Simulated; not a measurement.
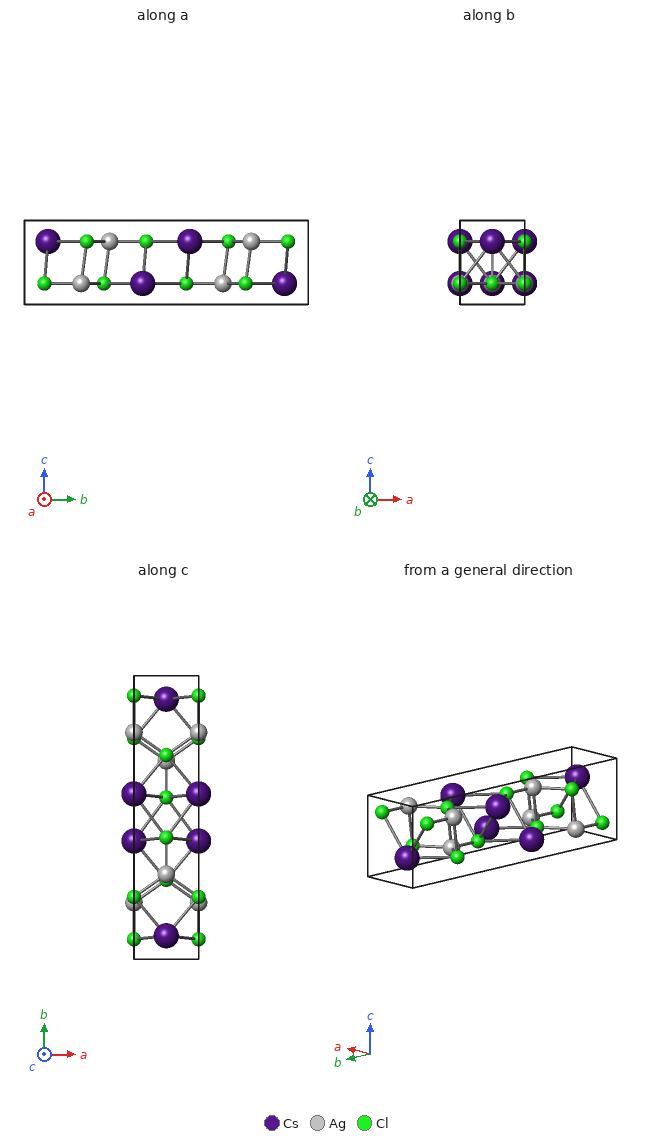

Crystal structure, ball-and-stick style, seen along the a axis, along the b axis, along the c axis and from a general direction. The parallelepiped is the conventional unit cell.

Cell dimensions are a = 4.374 Å, b = 19.199 Å, c = 5.685 Å, α = 90.00°, β = 90.00°, γ = 90.00°.

### What is the formula unit?

CsAgCl2. The cell holds 4 Cs, 4 Ag, 8 Cl, counting shared atoms by their share.

### Identify the Bravais lattice.

Base-centred orthorhombic.

### Determine the space group.

Cmcm (No. 63), with Cs on 4c, Ag on 4c, Cl on 4c and Cl on 4c.

### What is the topology of the bonding, in broad terms?

With all bonds counted the structure is a three-dimensional framework. Leaving out the bonds to Cs, what remains is AgCl2 layers parallel to (010).

Its origin is a structure as deposited in the Crystallography Open Database. Earlier steps of the study may have refined or changed the cell and positions. It was run through an electronic-structure code as a DFT input.

Timing: the PBEsol single point behind this (16 atoms in its input) took 1.3 s on 4 threads of AMD EPYC 9R45 (Zen 5). The command was `dft run input.yaml --threads 4 --pin off --max-ram 5120MiB --backend cpu --events-out ev --progress --plain --runs-dir out`. The host was shared with other jobs. The program was a development build.
